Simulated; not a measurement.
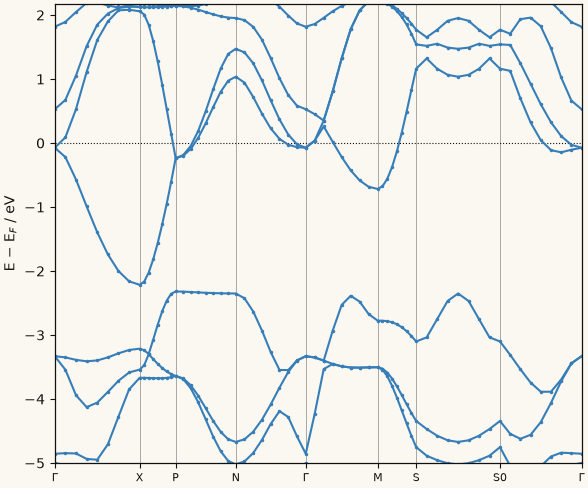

Band structure. Energies are counted from the Fermi level. The path runs straight from each named point to the next.

Question: Which of these calculations gave it?
A. CoSi2, space group R-3m (No. 166), 3 atoms in the cell, equal xy, yz and zx shear strains of −1 %; PBEsol
B. Yb, space group Fm-3m (No. 225), 1 atom in the cell; LDA, no spin polarisation
C. LaC2, space group I4/mmm (No. 139), 3 atoms in the cell; PBE

Answer: C. A metal: 2 bands cross the Fermi level along this path. Bands cross the Fermi level on Γ–X, X–P, P–N, N–Γ, Γ–M, M–S and S0–Γ, and not on S–S0. At Γ the nearest levels lie 0.07 eV below and 0.53 eV above the Fermi level. A body-centred tetragonal lattice: the path Γ–X–P–N–Γ–M–S–S0–Γ runs through the special points of its Brillouin zone.

Computed with an electronic-structure code: DFT, PBE, all-electron PAW with datasets made for the crystal, scalar-relativistic, no spin polarisation, 15×15×15 k mesh, 840 eV cutoff, Fermi-Dirac smearing of 0.05 eV.

The atoms aren't at rest in this cell (largest force 1.2 eV/Å), so the relaxed material can differ.

Time and hardware: 3 timed runs behind this needed 5.8 s to 2.3 min of wall time each, on one thread of Arm Neoverse V1 or Arm Neoverse V2. Launch command of the longest: `dft run input.yaml --threads 1 --pin off --max-ram 4096MiB --backend cpu --events-out ev --progress --plain --runs-dir out`. The hosts were shared, so the times are rough. The program was a development build.
